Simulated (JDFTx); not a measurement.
# Geometry relaxation, with input and output: MoSi$_{2}$ (part 1 of 2)

- system: MoSi$_{2}$ (I4/mmm, 3 atoms in the cell)
- method: Kohn-Sham DFT of a periodic cell, RPBE, PseudoDojo-SR-PBE-0.5-standard, no spin polarisation (JDFTx 1.7.0 (patched build))

The structure derives from an entry of the Crystallography Open Database.

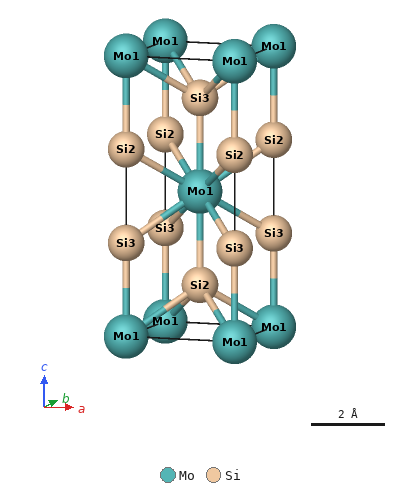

The starting structure (ball-and-stick view of the cell 2 times as large as that of the calculation, set on its symmetry axes, seen slightly off an axis; atoms are numbered from 1 in the order of the input). An atom can appear more than once, as a periodic image.

Summary

| quantity | value |
| --- | --- |
| outcome | converged |
| space group (tolerance 0.01 Å) | I4/mmm (139) |
| electrons treated | 22 |
| free energy | −2079.4306 eV |
| Fermi energy | 15.688 eV |
| gap on the k-point mesh | none (metallic) |
| pressure | 0.02 GPa |
| final volume | 41.02 Å³ |
| largest force (length of the vector) at the end | 0.001 eV/Å |
| final cell | a = 4.555 Å, b = 4.555 Å, c = 4.555 Å, α = 138.53°, β = 138.53°, γ = 60.09° |
| hardware | 1 thread of Arm Neoverse V2, 24 GiB of memory available, shared host |

Points of doubt noted for this run: coarse mesh.

Input
```
lattice \
   -3.0235617994     3.0235617994     3.0235617994 \
    3.0235617994    -3.0235617994     3.0235617994 \
    7.4275685328     7.4275685328    -7.4275685328
coords-type Cartesian
ion Mo     0.0000000000     0.0000000000     0.0000000000 1
ion Si     0.0000000000     0.0000000000     9.9083764228 1
ion Si     0.0000000000     0.0000000000     4.9467606429 1

ion-species pseudo/Mo.upf
ion-species pseudo/Si.upf
elec-cutoff 40 320
elec-ex-corr gga-x-rpbe gga-c-pbe
kpoint-folding 8 8 8
elec-smearing Fermi 0.0018374661
elec-n-bands 17
electronic-SCF nIterations 100 energyDiffThreshold 1e-09
electronic-minimize nIterations 30 energyDiffThreshold 1e-7
forces-output-coords Cartesian
lattice-minimize nIterations 40 energyDiffThreshold 1e-6

dump-name run.$VAR
dump End Ecomponents EigStats BandEigs Kpoints Forces Stress ElecDensity Dtot KEdensity
```

Run as:
```bash
jdftx -c 1 -i Si2Mo.in -o Si2Mo.out
```

The program's output
```
*************** JDFTx 1.7.0 (patched build) ***************

Input parsed successfully to the following command list (including defaults):
[... the input with its defaults ...]

---------- Setting up symmetries ----------

Non-trivial transmission matrix:
[   1   0   0  ]
[   0   1   0  ]
[   1   1   1  ]
with reduced lattice vectors:
[      0.000000      6.047124      3.023562  ]
[      6.047124     -0.000000      3.023562  ]
[      0.000000      0.000000     -7.427569  ]

Found 16 point-group symmetries of the bravais lattice
Found 16 space-group symmetries with basis
Applied RMS atom displacement 2.35706e-11 bohrs to make symmetries exact.

---------- Initializing the Grid ----------
R =
[     -3.02356      3.02356      3.02356  ]
[      3.02356     -3.02356      3.02356  ]
[      7.42757      7.42757     -7.42757  ]
unit cell volume = 271.609
G =
[ -3.3388e-17    1.03904   0.422964  ]
[    1.03904 -3.3388e-17   0.422964  ]
[    1.03904    1.03904 6.90898e-18  ]
Minimum fftbox size, Smin = [  72  72  72  ]
Chosen fftbox size, S = [  72  72  72  ]

---------- Initializing tighter grid for wavefunction operations ----------
R =
[     -3.02356      3.02356      3.02356  ]
[      3.02356     -3.02356      3.02356  ]
[      7.42757      7.42757     -7.42757  ]
unit cell volume = 271.609
G =
[ -3.3388e-17    1.03904   0.422964  ]
[    1.03904 -3.3388e-17   0.422964  ]
[    1.03904    1.03904 6.90898e-18  ]
Minimum fftbox size, Smin = [  52  52  52  ]
Chosen fftbox size, S = [  54  54  54  ]

---------- Exchange Correlation functional ----------
Initialized LibXC exchange functional 'Hammer, Hansen, and Norskov'
Initialized LibXC correlation functional 'Perdew, Burke & Ernzerhof'

---------- Setting up pseudopotentials ----------
Width of ionic core gaussian charges (only for fluid interactions / plotting) set to 0

Reading pseudopotential file 'pseudo/Mo.upf':
  'Mo' pseudopotential, 'PBE' functional
  Generated using ONCVPSP code by D. R. Hamann
  14 valence electrons, 4 orbitals, 6 projectors, 1001 radial grid points, with lMax = 2
    4S    l: 0   occupation:  2.0   eigenvalue: -2.364714
    4P    l: 1   occupation:  6.0   eigenvalue: -1.414320
    4D    l: 2   occupation:  5.0   eigenvalue: -0.137921
    5S    l: 0   occupation:  1.0   eigenvalue: -0.150182
  Core radius for overlap checks: 1.35 bohrs.

Reading pseudopotential file 'pseudo/Si.upf':
  'Si' pseudopotential, 'PBE' functional
  Generated using ONCVPSP code by D. R. Hamann
  4 valence electrons, 2 orbitals, 6 projectors, 1001 radial grid points, with lMax = 2
    3S    l: 0   occupation:  2.0   eigenvalue: -0.397365
    3P    l: 1   occupation:  2.0   eigenvalue: -0.149981
  Core radius for overlap checks: 1.86 bohrs.

Initialized 2 species with 3 total atoms.

Folded 1 k-points by 8x8x8 to 512 k-points.

---------- Setting up k-points, bands, fillings ----------
Reduced to 59 k-points under symmetry.
Computing the number of bands and number of electrons
Calculating initial fillings.
nElectrons:  22.000000   nBands: 17   nStates: 59

----- Setting up reduced wavefunction bases (one per k-point) -----
average nbasis = 3281.939 , ideal nbasis = 3281.923

---------- Setting up ewald sum ----------
Optimum gaussian width for ewald sums = 2.200300 bohr.
Real space sum over 1573 unit cells with max indices [  5  5  6  ]
Reciprocal space sum over 3375 terms with max indices [  7  7  7  ]

---------- Allocating electronic variables ----------
Initializing wave functions:  linear combination of atomic orbitals
Mo pseudo-atom occupations:   s ( 2 2 )  p ( 6 )  d ( 4 )
Si pseudo-atom occupations:   s ( 2 )  p ( 2 )
	FillingsUpdate:  mu: +0.701082370  nElectrons: 22.000000
LCAOMinimize: Iter:   0  F: -75.9382258770877741  |grad|_K:  1.109e-02  alpha:  1.000e+00
	FillingsUpdate:  mu: +0.582871050  nElectrons: 22.000000
LCAOMinimize: Iter:   1  F: -76.2426027585044039  |grad|_K:  3.060e-03  alpha:  3.073e-01  linmin:  3.192e-01  cgtest: -9.808e-01
LCAOMinimize: 	Bad step direction: g.d > 0.
[... 12 lines of inner loops ...]
LCAOMinimize: Iter:   6  F: -76.2666581824373253  |grad|_K:  9.531e-07  alpha:  7.469e-01  linmin: -2.778e-04  cgtest:  1.077e-02
	FillingsUpdate:  mu: +0.619368273  nElectrons: 22.000000
LCAOMinimize: Iter:   7  F: -76.2666581872056355  |grad|_K:  5.067e-07  alpha:  4.928e-01  linmin:  2.716e-05  cgtest: -8.913e-04
LCAOMinimize: Converged (|Delta F|<1.000000e-06 for 2 iters).

--------- Lattice Minimization ---------

-------- Electronic minimization -----------
Will mix electronic density at each iteration.
	FillingsUpdate:  mu: +0.619368273  nElectrons: 22.000000
	FillingsUpdate:  mu: +0.603147362  nElectrons: 22.000000
SCF: Cycle:  0   F: -76.399632962176554   dF: -1.330e-01   |Residual|: 9.563e-02   |deigs|: 2.940e-02
	FillingsUpdate:  mu: +0.588783265  nElectrons: 22.000000
SCF: Cycle:  1   F: -76.414875667503011   dF: -1.524e-02   |Residual|: 3.831e-02   |deigs|: 2.301e-02
	FillingsUpdate:  mu: +0.590943415  nElectrons: 22.000000
SCF: Cycle:  2   F: -76.417045248931501   dF: -2.170e-03   |Residual|: 2.107e-02   |deigs|: 4.829e-03
	FillingsUpdate:  mu: +0.589448115  nElectrons: 22.000000
SCF: Cycle:  3   F: -76.417146028038559   dF: -1.008e-04   |Residual|: 2.493e-03   |deigs|: 2.535e-03
	FillingsUpdate:  mu: +0.589677997  nElectrons: 22.000000
SCF: Cycle:  4   F: -76.417150528563710   dF: -4.501e-06   |Residual|: 8.633e-04   |deigs|: 6.456e-04
	FillingsUpdate:  mu: +0.589618055  nElectrons: 22.000000
SCF: Cycle:  5   F: -76.417151617142906   dF: -1.089e-06   |Residual|: 1.388e-04   |deigs|: 4.520e-04
	FillingsUpdate:  mu: +0.589597843  nElectrons: 22.000000
SCF: Cycle:  6   F: -76.417151785016003   dF: -1.679e-07   |Residual|: 9.607e-05   |deigs|: 4.965e-04
	FillingsUpdate:  mu: +0.589608701  nElectrons: 22.000000
SCF: Cycle:  7   F: -76.417151868385304   dF: -8.337e-08   |Residual|: 1.435e-05   |deigs|: 1.840e-04
	FillingsUpdate:  mu: +0.589609590  nElectrons: 22.000000
SCF: Cycle:  8   F: -76.417151883374942   dF: -1.499e-08   |Residual|: 7.186e-06   |deigs|: 5.492e-05
	FillingsUpdate:  mu: +0.589609156  nElectrons: 22.000000
SCF: Cycle:  9   F: -76.417151891638554   dF: -8.264e-09   |Residual|: 1.683e-06   |deigs|: 5.490e-05
	FillingsUpdate:  mu: +0.589609020  nElectrons: 22.000000
SCF: Cycle: 10   F: -76.417151893349697   dF: -1.711e-09   |Residual|: 1.614e-06   |deigs|: 2.861e-05
	FillingsUpdate:  mu: +0.589608884  nElectrons: 22.000000
SCF: Cycle: 11   F: -76.417151894338886   dF: -9.892e-10   |Residual|: 1.428e-06   |deigs|: 3.561e-05
	FillingsUpdate:  mu: +0.589609067  nElectrons: 22.000000
SCF: Cycle: 12   F: -76.417151894560064   dF: -2.212e-10   |Residual|: 7.338e-07   |deigs|: 2.432e-05
SCF: Converged (|Delta E|<1.000000e-09 for 2 iters).

Setting wave functions to eigenvectors of Hamiltonian
# Lattice vectors:
R =
[     -3.02356      3.02356      3.02356  ]
[      3.02356     -3.02356      3.02356  ]
[      7.42757      7.42757     -7.42757  ]
unit cell volume = 271.609

# Strain tensor in Cartesian coordinates:
[            0            0            0  ]
[            0            0            0  ]
[            0            0            0  ]

# Stress tensor in Cartesian coordinates [Eh/a0^3]:
[ -0.000142392            0            0  ]
[            0 -0.000142392            0  ]
[            0            0 -9.15385e-05  ]

# Ionic positions in cartesian coordinates:
ion Mo   0.000000000000000   0.000000000000000   0.000000000033334 1
ion Si   0.000000000000000  -0.000000000000000   9.908376422783332 1
ion Si   0.000000000000000   0.000000000000000   4.946760642883334 1

# Forces in Cartesian coordinates:
force Mo   0.000000000000000  -0.000000000000000   0.000000000000000 1
force Si  -0.000000000000000   0.000000000000000  -0.005450868621294 1
force Si  -0.000000000000000  -0.000000000000000   0.005450868621294 1

# Energy components:
   Eewald =      -62.7502804585453191
       EH =       15.0170370197137029
     Eloc =      -52.8631964875061158
      Enl =        9.6674896285349288
      Exc =      -13.6054825439816227
 Exc_core =        2.3929548199328865
       KE =       25.7243877284364650
-------------------------------------
     Etot =      -76.4170902934150718
       TS =        0.0000616011449854
-------------------------------------
        F =      -76.4171518945600639

LatticeMinimize: Iter:   0  F: -76.417151894560064  |grad|_K:  1.206e-02

#--- Lowdin population analysis ---
# oxidation-state Mo -0.108
# oxidation-state Si +0.152 +0.152

-------- Electronic minimization -----------
Will mix electronic density at each iteration.
	FillingsUpdate:  mu: +0.589609067  nElectrons: 22.000000
	FillingsUpdate:  mu: +0.587669797  nElectrons: 22.000000
SCF: Cycle:  0   F: -76.417259632316032   dF: +4.729e-06   |Residual|: 2.453e-03   |deigs|: 5.087e-05
	FillingsUpdate:  mu: +0.588032177  nElectrons: 22.000000
SCF: Cycle:  1   F: -76.417283966329279   dF: -2.433e-05   |Residual|: 1.053e-03   |deigs|: 6.285e-04
	FillingsUpdate:  mu: +0.587924949  nElectrons: 22.000000
SCF: Cycle:  2   F: -76.417286184256199   dF: -2.218e-06   |Residual|: 3.275e-04   |deigs|: 1.858e-04
	FillingsUpdate:  mu: +0.587911884  nElectrons: 22.000000
SCF: Cycle:  3   F: -76.417286491179638   dF: -3.069e-07   |Residual|: 7.876e-05   |deigs|: 5.384e-05
	FillingsUpdate:  mu: +0.587919178  nElectrons: 22.000000
SCF: Cycle:  4   F: -76.417286512206090   dF: -2.103e-08   |Residual|: 3.694e-05   |deigs|: 3.790e-05
	FillingsUpdate:  mu: +0.587922697  nElectrons: 22.000000
SCF: Cycle:  5   F: -76.417286513675691   dF: -1.470e-09   |Residual|: 2.479e-05   |deigs|: 1.940e-05
	FillingsUpdate:  mu: +0.587920075  nElectrons: 22.000000
SCF: Cycle:  6   F: -76.417286516231627   dF: -2.556e-09   |Residual|: 4.593e-06   |deigs|: 6.020e-05
	FillingsUpdate:  mu: +0.587920014  nElectrons: 22.000000
SCF: Cycle:  7   F: -76.417286516416738   dF: -1.851e-10   |Residual|: 3.191e-06   |deigs|: 3.756e-05
	FillingsUpdate:  mu: +0.587920051  nElectrons: 22.000000
SCF: Cycle:  8   F: -76.417286516501235   dF: -8.450e-11   |Residual|: 1.641e-06   |deigs|: 2.813e-05
SCF: Converged (|Delta E|<1.000000e-09 for 2 iters).

Setting wave functions to eigenvectors of Hamiltonian
# Lattice vectors:
R =
[     -3.02635      3.02635      3.02635  ]
[      3.02635     -3.02635      3.02635  ]
[      7.43197      7.43197     -7.43197  ]
unit cell volume = 272.272

# Strain tensor in Cartesian coordinates:
[  0.000922146            0            0  ]
[            0  0.000922146            0  ]
[            0            0  0.000592814  ]

# Stress tensor in Cartesian coordinates [Eh/a0^3]:
[ -0.000124875            0            0  ]
[            0 -0.000124875            0  ]
[            0            0 -7.66854e-05  ]

# Ionic positions in cartesian coordinates:
ion Mo   0.000000000000000   0.000000000000000   0.000000000033353 1
ion Si  -0.000000000000000   0.000000000000000   9.908796148958725 1
ion Si   0.000000000000000   0.000000000000000   4.955147252763361 1

# Forces in Cartesian coordinates:
force Mo  -0.000000000000000   0.000000000000000   0.000000000000000 1
force Si   0.000000000000000   0.000000000000000  -0.004469413233417 1
force Si  -0.000000000000000  -0.000000000000000   0.004469413233417 1

# Energy components:
   Eewald =      -62.6922393447784501
       EH =       15.0405119156361593
     Eloc =      -52.9390951188380967
      Enl =        9.6666318870732759
      Exc =      -13.6022918754891844
 Exc_core =        2.3929547894923933
       KE =       25.7162993756506246
-------------------------------------
     Etot =      -76.4172283712532874
       TS =        0.0000581452479551
-------------------------------------
        F =      -76.4172865165012354

LatticeMinimize: Iter:   1  F: -76.417286516501235  |grad|_K:  1.027e-02  alpha:  1.000e+00  linmin: -2.991e-01

#--- Lowdin population analysis ---
# oxidation-state Mo -0.106
# oxidation-state Si +0.151 +0.151

-------- Electronic minimization -----------
Will mix electronic density at each iteration.
	FillingsUpdate:  mu: +0.587920051  nElectrons: 22.000000
	FillingsUpdate:  mu: +0.579357090  nElectrons: 22.000000
SCF: Cycle:  0   F: -76.417246911944375   dF: +3.157e-05   |Residual|: 9.358e-03   |deigs|: 1.020e-04
	FillingsUpdate:  mu: +0.580568287  nElectrons: 22.000000
SCF: Cycle:  1   F: -76.417587242974179   dF: -3.403e-04   |Residual|: 4.289e-03   |deigs|: 2.437e-03
	FillingsUpdate:  mu: +0.580156222  nElectrons: 22.000000
SCF: Cycle:  2   F: -76.417625147680070   dF: -3.790e-05   |Residual|: 1.172e-03   |deigs|: 7.332e-04
	FillingsUpdate:  mu: +0.580108885  nElectrons: 22.000000
SCF: Cycle:  3   F: -76.417629007997505   dF: -3.860e-06   |Residual|: 3.015e-04   |deigs|: 1.173e-04
	FillingsUpdate:  mu: +0.580129038  nElectrons: 22.000000
SCF: Cycle:  4   F: -76.417629233939820   dF: -2.259e-07   |Residual|: 1.774e-04   |deigs|: 3.956e-05
	FillingsUpdate:  mu: +0.580149044  nElectrons: 22.000000
SCF: Cycle:  5   F: -76.417629234594770   dF: -6.549e-10   |Residual|: 1.303e-04   |deigs|: 4.162e-05
	FillingsUpdate:  mu: +0.580138934  nElectrons: 22.000000
SCF: Cycle:  6   F: -76.417629283213245   dF: -4.862e-08   |Residual|: 1.375e-05   |deigs|: 2.645e-05
	FillingsUpdate:  mu: +0.580138854  nElectrons: 22.000000
SCF: Cycle:  7   F: -76.417629284447059   dF: -1.234e-09   |Residual|: 6.327e-06   |deigs|: 7.183e-06
	FillingsUpdate:  mu: +0.580138936  nElectrons: 22.000000
SCF: Cycle:  8   F: -76.417629284840572   dF: -3.935e-10   |Residual|: 1.377e-06   |deigs|: 5.737e-06
	FillingsUpdate:  mu: +0.580138905  nElectrons: 22.000000
SCF: Cycle:  9   F: -76.417629284971795   dF: -1.312e-10   |Residual|: 1.991e-06   |deigs|: 4.989e-06
SCF: Converged (|Delta E|<1.000000e-09 for 2 iters).

Setting wave functions to eigenvectors of Hamiltonian
# Lattice vectors:
R =
[     -3.03996      3.03996      3.03996  ]
[      3.03996     -3.03996      3.03996  ]
[      7.44971      7.44971     -7.44971  ]
unit cell volume = 275.381

# Strain tensor in Cartesian coordinates:
[   0.00542244            0            0  ]
[            0   0.00542244            0  ]
[            0            0   0.00298161  ]

# Stress tensor in Cartesian coordinates [Eh/a0^3]:
[ -4.25493e-05            0            0  ]
[            0 -4.25493e-05            0  ]
[            0            0 -1.55611e-05  ]

# Ionic positions in cartesian coordinates:
ion Mo   0.000000000000000   0.000000000000000   0.000000000033433 1
ion Si  -0.000000000000000   0.000000000000000   9.912786095477633 1
ion Si  -0.000000000000000   0.000000000000000   4.986643220855304 1

# Forces in Cartesian coordinates:
force Mo  -0.000000000000000  -0.000000000000000  -0.000000000000000 1
force Si  -0.000000000000000   0.000000000000000  -0.001055565164210 1
force Si  -0.000000000000000   0.000000000000000   0.001055565164209 1

# Energy components:
   Eewald =      -62.4318076339485870
       EH =       15.1399452507569379
     Eloc =      -53.2727345753721693
      Enl =        9.6627102806340144
      Exc =      -13.5874119263899011
 Exc_core =        2.3929547008942302
       KE =       25.6787635364372164
-------------------------------------
     Etot =      -76.4175803669882470
       TS =        0.0000489179835451
-------------------------------------
        F =      -76.4176292849717953

LatticeMinimize: Iter:   2  F: -76.417629284971795  |grad|_K:  3.035e-03  alpha:  1.000e+00  linmin: -3.199e-01

#--- Lowdin population analysis ---
# oxidation-state Mo -0.099
# oxidation-state Si +0.147 +0.147
```
